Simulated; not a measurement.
## Single-point calculation of Cu (part 2 of 2)

Continued. System: Cu (Fm-3m, 27 atoms in the cell). Method: DFT LDA, scalar-relativistic, plane waves, PAW, no spin polarisation; cutoff 420 eV, 4×4×4 k-mesh, Gaussian smearing of 0.1 eV. The structure derives from a Materials Project entry. It belongs to a series of runs on one base structure; here: the perfect crystal in a cell of 27 atoms.

Log, continued
```
  k-point 1: bands = ["-93.8030", "-93.7939", "-93.7895", "-93.7895", "-93.7895", "-93.7865", "-93.7865", "-93.7865", "-93.7864", "-93.7864", ... 98 levels left out ..., "8.3596", "10.3319", "11.4112", "11.4112", "11.4112", "11.9002", "11.9002", "11.9002", "12.1337", "12.1337", "12.1337", "12.3676", "12.7335", "12.7335", "12.7335", "13.3869", "13.3869", "13.3869", "13.4902", "13.4902", "13.4902", "13.5097", "13.5097", "13.5097", "13.6704", "13.6704", "13.6704", "13.7271", "13.7271",
      "13.7271", "13.7271", "13.7271", "13.7271", "13.8431", "13.8431", "13.8431", "13.8582", "13.8582", "13.8582", "13.8582", "13.8582", "13.8582", "14.2032", "14.2032", "14.2032", "14.4837", "14.4837", "14.4837", "14.5012", "14.5012", "14.5012", "14.5447", "14.5870", "14.5870", "14.5870", "14.5870", "14.5870", "14.5870", "14.7808", "14.8313", "14.8313", "14.8313", "14.8410", "14.8410", "14.8410", "14.8451", "14.8451", "14.8949", "14.8949",
      "14.9175", "14.9175", "14.9175", "14.9796", "14.9796", "14.9796", "15.0240", "15.0240", "15.0675", "15.0675", "15.0675", "15.0866", "15.0866", "15.0866", "15.1456", "15.1456", "15.1456", "15.4547", "15.4547", "15.4547", "15.6674", "15.6674", "15.6674", "15.6674", "15.6674", "15.6674", "15.7257", "15.7257", "15.7257", "15.7660", "15.7660", "15.7660", "15.7847", "15.7847", "15.8934", "15.8934", "15.8934", "15.8963", "15.8963", "15.9094",
      "16.0851", "16.0851", "16.0851", "16.0878", "16.0878", "16.0878", "16.0995", "16.0995", "16.0995", "16.1095", "16.1095", "16.1095", "16.1476", "16.1476", "16.1476", "16.2084", "16.2084", "16.2084", "16.2685", "16.2685", "16.2685", "16.3284", "16.3284", "16.3284", "16.3284", "16.3284", "16.3284", "16.3694", "16.3694", "16.4227", "16.4227", "16.4227", "16.4527", "16.4527", "16.4527", "16.6984", "16.6984", "16.6984", "17.3796", "17.3796",
      "17.3796", "19.4420", "19.4420", "19.4420", "21.7124", "21.7124", "21.7124", "21.7124", "21.7124", "21.7124", "21.8670", "21.8670", "21.8670", "23.7753", "23.7753", "23.7753", "23.7753", "23.7753", "23.7753", "23.9334", "24.3807", "24.3807", "24.3807", "25.2396", "25.2396", "25.2396", "26.2296", "26.2296", "26.2296", "27.4058", "27.4058", "27.4058", "28.3308", "28.3308", "28.3308", "28.3308", "28.3308", "28.3308", "28.7151", "28.7151",
      "28.7151", "29.4434", "29.4434", "29.4434", "30.3140", "30.3140", "30.3140", "31.0743", "31.0743", "31.0743", "31.2463"]
  k-point 2: bands = ["-93.7992", "-93.7992", "-93.7887", "-93.7887", "-93.7887", "-93.7887", "-93.7887", "-93.7887", "-93.7834", "-93.7834", ... 98 levels left out ..., "9.1399", "9.1399", "11.5332", "11.5332", "11.5332", "11.5332", "11.5332", "11.5332", "12.5356", "12.8380", "12.8380", "12.8380", "12.8380", "12.8380", "12.8380", "13.0673", "13.0673", "13.0673", "13.0673", "13.0673", "13.0673", "13.5348", "13.5348", "13.5348", "13.5348", "13.5348", "13.5348", "13.8090", "13.8090",
      "13.8090", "13.8090", "13.8090", "13.8090", "13.8428", "13.8428", "13.8428", "13.8428", "13.8428", "13.8428", "14.1296", "14.1296", "14.1296", "14.1296", "14.1296", "14.1296", "14.4809", "14.4809", "14.4809", "14.4809", "14.4809", "14.4809", "14.5699", "14.5699", "14.5699", "14.5699", "14.5699", "14.5699", "14.6382", "14.6382", "14.6472", "14.6472", "14.6472", "14.6472", "14.6472", "14.6472", "14.8079", "14.8079", "14.9039", "14.9039",
      "14.9039", "14.9039", "14.9039", "14.9039", "15.0018", "15.0018", "15.0018", "15.0018", "15.1722", "15.1722", "15.1722", "15.1722", "15.1722", "15.1722", "15.3495", "15.3495", "15.3495", "15.3495", "15.3495", "15.3495", "15.4584", "15.4584", "15.4584", "15.4584", "15.4584", "15.4584", "15.6332", "15.6332", "15.6332", "15.6332", "15.6332", "15.6332", "15.7735", "15.7735", "15.7735", "15.7735", "16.0180", "16.0180", "16.0180", "16.0180",
      "16.0180", "16.0180", "16.0554", "16.0554", "16.0554", "16.0554", "16.0554", "16.0554", "16.1629", "16.1629", "16.1629", "16.1629", "16.1629", "16.1629", "16.2538", "16.2538", "16.2538", "16.2538", "16.2538", "16.2538", "16.4163", "16.4163", "16.4163", "16.4163", "16.4163", "16.4163", "16.4574", "16.4574", "16.5329", "16.5329", "16.5329", "16.5329", "16.5329", "16.5329", "16.8815", "17.8181", "17.8181", "17.8181", "17.8181", "17.8181",
      "17.8181", "19.4094", "19.4094", "19.4094", "19.4094", "19.4094", "19.4094", "21.8777", "21.8777", "21.8777", "21.8777", "21.8777", "21.8777", "22.2904", "23.2790", "23.2790", "23.2790", "23.2790", "23.2790", "23.2790", "25.5849", "25.5849", "25.5849", "25.5849", "25.5849", "25.5849", "27.5426", "27.5426", "27.5426", "27.5426", "27.5426", "27.5426", "28.6227", "28.6227", "28.6227", "28.6227", "28.6227", "28.6227", "30.4688", "30.4688",
      "30.4688", "30.4688", "30.4688", "30.4688", "30.5542", "30.5542", "30.5542", "30.5542", "30.5542", "30.5542", "30.8177"]
  k-point 7: bands = ["-93.7960", "-93.7960", "-93.7960", "-93.7960", "-93.7869", "-93.7869", "-93.7869", "-93.7869", "-93.7816", "-93.7816", ... 98 levels left out ..., "9.8083", "9.8083", "9.8083", "9.8083", "12.0542", "12.0542", "12.0542", "12.0542", "12.9086", "12.9086", "12.9562", "12.9562", "12.9562", "12.9562", "13.1072", "13.1072", "13.1072", "13.1072", "13.1072", "13.1072", "13.1072", "13.1072", "13.3522", "13.3522", "13.3627", "13.3627", "13.3627", "13.3627", "13.5669",
      "13.7511", "13.7511", "13.7511", "13.7511", "14.0691", "14.0691", "14.0691", "14.0691", "14.0691", "14.0691", "14.0691", "14.0691", "14.1626", "14.1626", "14.1626", "14.1626", "14.2531", "14.2531", "14.4218", "14.4218", "14.4218", "14.4218", "14.5011", "14.5011", "14.5011", "14.5011", "14.6358", "14.6358", "14.6358", "14.6358", "14.6358", "14.6358", "14.6358", "14.6358", "14.7217", "14.7217", "14.7217", "14.7217", "14.8242", "14.8242",
      "14.8242", "14.8242", "15.0716", "15.0716", "15.0716", "15.0716", "15.0833", "15.0833", "15.0833", "15.0833", "15.1627", "15.1627", "15.1627", "15.1627", "15.2104", "15.2104", "15.2104", "15.2104", "15.4945", "15.4945", "15.4945", "15.4945", "15.4945", "15.4945", "15.4945", "15.4945", "15.5402", "15.5402", "15.5402", "15.5402", "15.5500", "15.5500", "15.5500", "15.5500", "15.6403", "15.6403", "15.6403", "15.6403", "15.7518", "15.9859",
      "15.9859", "15.9859", "15.9859", "16.0145", "16.0145", "16.0145", "16.0145", "16.0160", "16.0160", "16.3085", "16.3085", "16.3663", "16.3663", "16.3663", "16.3663", "16.3663", "16.3663", "16.3663", "16.3663", "16.4196", "16.4196", "16.4196", "16.4196", "16.4578", "16.4578", "16.4578", "16.4578", "16.6191", "16.6191", "16.6198", "16.9309", "16.9309", "16.9309", "16.9309", "18.2483", "18.2483", "18.2483", "18.2483", "18.2483", "18.2483",
      "18.2483", "18.2483", "18.9498", "18.9498", "18.9498", "18.9498", "20.3492", "20.3492", "20.3492", "20.3492", "20.4417", "20.4417", "22.4693", "22.4693", "22.4693", "22.4693", "24.6380", "24.6380", "25.9509", "25.9509", "26.0503", "26.0503", "26.0503", "26.0503", "26.0503", "26.0503", "26.0503", "26.0503", "26.9209", "27.5518", "27.6901", "27.6901", "27.6901", "27.6901", "28.8354", "28.8354", "28.8354", "28.8354", "29.2649", "29.2649",
      "29.2649", "29.2649", "29.9814", "29.9814", "30.5603", "30.5603", "30.7639", "30.7639", "30.7639", "30.7639", "31.6391"]
```

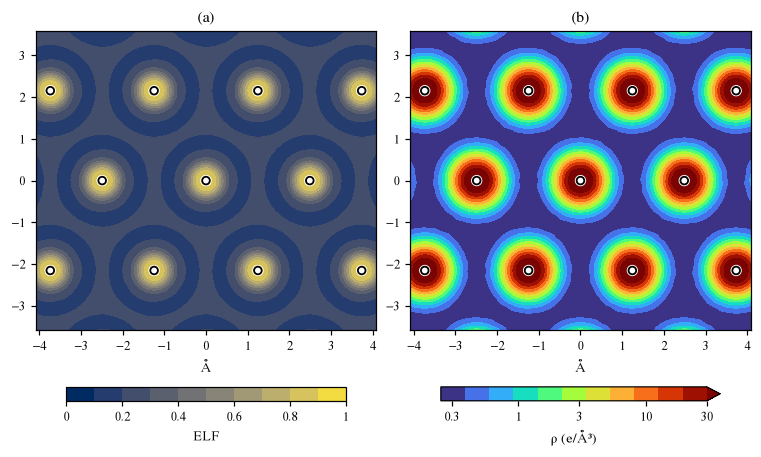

Fig. 1: (a) electron localisation function; (b) valence charge density (pseudo) on the (010) plane of the calculation cell. Circles mark the nuclei in the plane (Cu). Atoms in the plane: Cu. Cu–Cu (2.49 Å): ρ is about 0.34 e/Å³ halfway; the ELF is about 0.20 at the midpoint (no shared electron pair). Away from the nuclei the density in this plane falls to 0.25 e/Å³ at its lowest. The strong features right at Cu lie inside the PAW spheres (semicore, d or f shells) and say nothing about bonding. The plotted fields are those of the smooth pseudo-waves, so they aren't physical inside the PAW spheres.

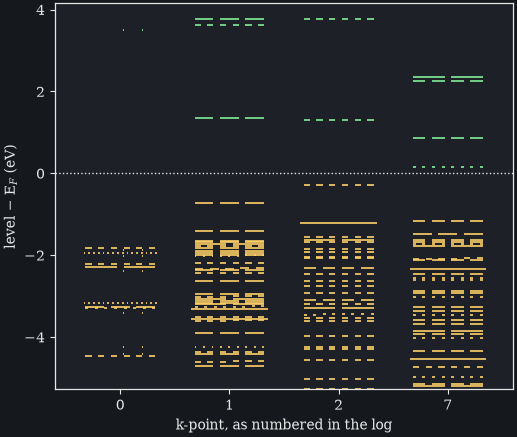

Fig. 2: Kohn–Sham levels near the Fermi level (dotted) at the few k-points that the log prints; levels within 0.02 eV of each other stand side by side. The system is metallic on the full mesh.

The LDA single point behind this (27 atoms in its input) needed 20 s (wall time) on 4 threads of Intel Xeon at 2.7 GHz, with a peak memory of 2 GiB. Launch command: `dft run input.yaml --threads 4 --pin off --max-ram 8192MiB --backend cpu --events-out ev --progress --plain --runs-dir out`. The host was shared, so the time is rough. The program was a development build.
